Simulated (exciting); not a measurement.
# Energy of Al along an even scaling of the cell

System: Al (Im-3m, 1 atom in the cell).
Method: Kohn-Sham DFT of a periodic cell, PBEsol, all-electron LAPW+lo, shipped species files, no spin polarisation (exciting sodium).

The 7 runs differ only in the geometry, by an even scaling of the cell at fixed fractional positions. The structure derives from a Materials Project entry.

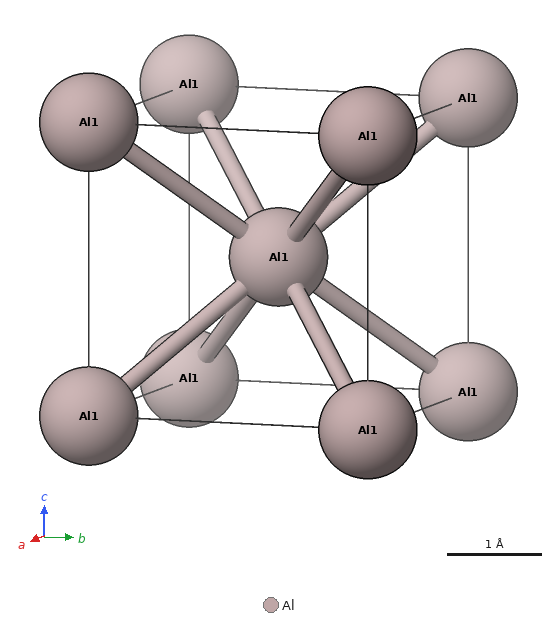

Figure 1. The structure of run 4 (ball-and-stick view of the cell 2 times as large as that of the calculation, set on its symmetry axes, seen slightly off an axis; atoms are numbered from 1 in the order of the input). An atom can appear more than once, as a periodic image.

### Input of run 4
```
<input>
  <title>Al</title>
  <structure speciespath="./" tshift="false">
    <crystal scale="1">
      <basevect>-3.006967528486 3.006967528486 3.006967528486</basevect>
      <basevect>3.006967528486 -3.006967528486 3.006967528486</basevect>
      <basevect>3.006967528486 3.006967528486 -3.006967528486</basevect>
    </crystal>
    <species speciesfile="Al.xml" rmt="2">
      <atom coord="0.000000000000 0.000000000000 0.000000000000"/>
    </species>
  </structure>
  <groundstate do="fromscratch" ngridk="12 12 12" rgkmax="7.5" gmaxvr="14" lmaxapw="10" lmaxmat="10" lmaxvr="8" xctype="GGA_PBE_SOL" stype="Fermi Dirac" swidth="0.00183747" nempty="8" ValenceRelativity="iora*" epsengy="1e-05" epspot="1e-05" maxscl="60" tforce="true" outputlevel="normal"/>
  <properties>
    <chargedensityplot>
      <plot3d>
        <box grid="14 14 14">
          <origin coord="0 0 0"/>
          <point coord="1 0 0"/>
          <point coord="0 1 0"/>
          <point coord="0 0 1"/>
        </box>
      </plot3d>
    </chargedensityplot>
    <elfplot>
      <plot3d>
        <box grid="14 14 14">
          <origin coord="0 0 0"/>
          <point coord="1 0 0"/>
          <point coord="0 1 0"/>
          <point coord="0 0 1"/>
        </box>
      </plot3d>
    </elfplot>
    <exccplot>
      <plot3d>
        <box grid="14 14 14">
          <origin coord="0 0 0"/>
          <point coord="1 0 0"/>
          <point coord="0 1 0"/>
          <point coord="0 0 1"/>
        </box>
      </plot3d>
    </exccplot>
  </properties>
</input>
```

Command:
```bash
OMP_NUM_THREADS=1 exciting_smp
```

Lattice vectors (Å) and fractional positions of run 4:
```
  -1.591219    1.591219    1.591219
   1.591219   -1.591219    1.591219
   1.591219    1.591219   -1.591219
Al  0.000000  0.000000  0.000000
```

Run 6 has the same physical settings and fractional positions; its lattice vectors (Å) are:
```
  -1.612158    1.612158    1.612158
   1.612158   -1.612158    1.612158
   1.612158    1.612158   -1.612158
```

### Results, with one run withheld

| run | volume per atom (Å³) | free energy per atom, from the lowest run given (meV) |
| --- | --- | --- |
| 1 | 15.149 | 33.19 |
| 2 | 15.471 | 19.37 |
| 3 | 15.793 | 9.34 |
| 4 | 16.116 | 2.87 |
| 5 | 16.438 | 0.00 |
| 6 | 16.760 | ? |
| 7 | 17.083 | 2.59 |

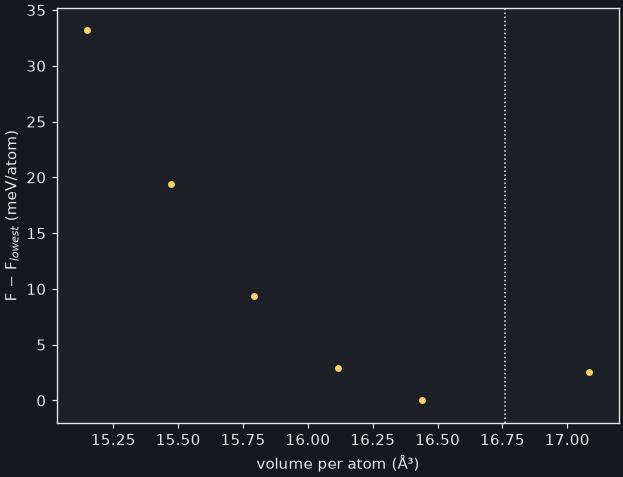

Figure 2. Free energy per atom of the runs given; the dotted line marks run 6.

What should run 6 give?

A cubic polynomial in V^(−2/3) (the Birch–Murnaghan form), fitted to the 6 runs given, misses them by at most 0.10 meV per atom. With x = V^(−2/3) − 0.15757 Å⁻², it reads F = 5.088 + 2829.6 x + 3.5852e+05 x² − 5.0709e+05 x³ (meV per atom). At run 6 it gives −0.13 meV per atom, and the run itself gives 0.03. The fit has its minimum at 16.603 Å³ per atom, where V d²F/dV² gives 73.8 GPa: the bulk modulus at this level, since symmetry fixes the shape and the positions.

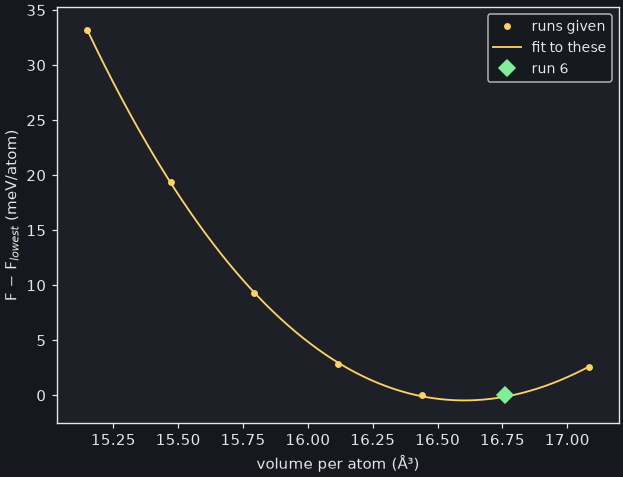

Figure 3. The fit and the withheld run.

### Some lines of the output (run 6)
```
[...]
 Fermi energy                               :         0.25957153
 DOS at Fermi energy (states/Ha/cell)       :        12.96153533
 Absolute change in total energy   (target) :  0.132483E-03  ( 0.100000E-04)
 Total energy                               :      -242.34204264
 Fermi energy                               :         0.25957144
 DOS at Fermi energy (states/Ha/cell)       :        12.96151930
 Absolute change in total energy   (target) :  0.473759E-04  ( 0.100000E-04)
 Total energy                               :      -242.34204241
 DOS at Fermi energy (states/Ha/cell)       :        12.96152049
 Absolute change in total energy   (target) :  0.231502E-06  ( 0.100000E-04)
 Total energy                               :      -242.34204247
 DOS at Fermi energy (states/Ha/cell)       :        12.96152144
 Absolute change in total energy   (target) :  0.586329E-07  ( 0.100000E-04)
 DOS at Fermi energy (states/Ha/cell)       :        12.96152143
```

Wall time of the runs: PBEsol equation of state (6 runs), 14 to 15 s each; PBEsol single point, 22 s. They ran on one thread of Arm Neoverse V1. This isn't a like-for-like benchmark. The hosts were shared with other jobs, which can slow a run.
